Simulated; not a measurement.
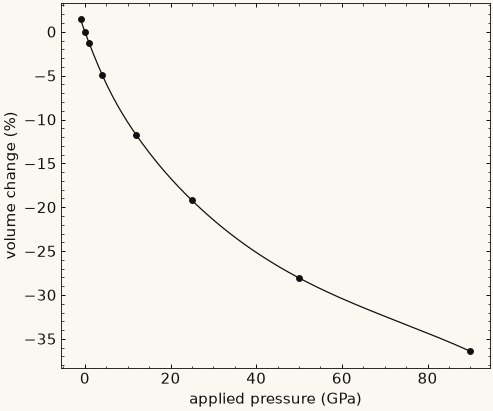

Plotted: volume change against applied pressure.

Calculation: volume, enthalpy and cell of a crystal along a series of hydrostatic pressures at zero temperature, keeping its symmetry; changes are against the given cell; the k mesh follows the cell and the gap; plane waves with PAW datasets, Γ-centred k mesh; energies extrapolated to zero smearing. Level: r2SCAN, no spin polarisation.

Question: For which of these solids was it computed?
A. Ge, Fd-3m (No. 227), 22.8 Å³/atom
B. TaN, Fm-3m (No. 225), 10.6 Å³/atom
C. HfN, P6_3/mmc (No. 194), 11.6 Å³/atom
D. SnO₂, P4_2/mnm (No. 136), 12.1 Å³/atom

Answer: A, Ge: volume change from −36.42 % to 1.40 %. The others give: SnO₂, volume change from −10.57 % to 1.55 %; TaN, volume change from −16.07 % to 0.29 %; HfN, volume change from −10.80 % to 0.72 %.

For Ge, limits of the calculation: a crossing between the sampled k points may be missed; far from the equilibrium volume; narrow smearing for a metal.

For SnO₂, limits of the calculation: structure snapped to symmetry.

For TaN, limits of the calculation: far from the equilibrium volume.

Timing: 29 timed runs behind this (inputs of 2 to 12 atoms) took 5.1 s to 2.2 min of wall time each (median 11 s), on 1 to 2 threads of various AMD EPYC, Arm Neoverse and Intel Xeon processors. The hosts were shared with other jobs. The program was a development build.
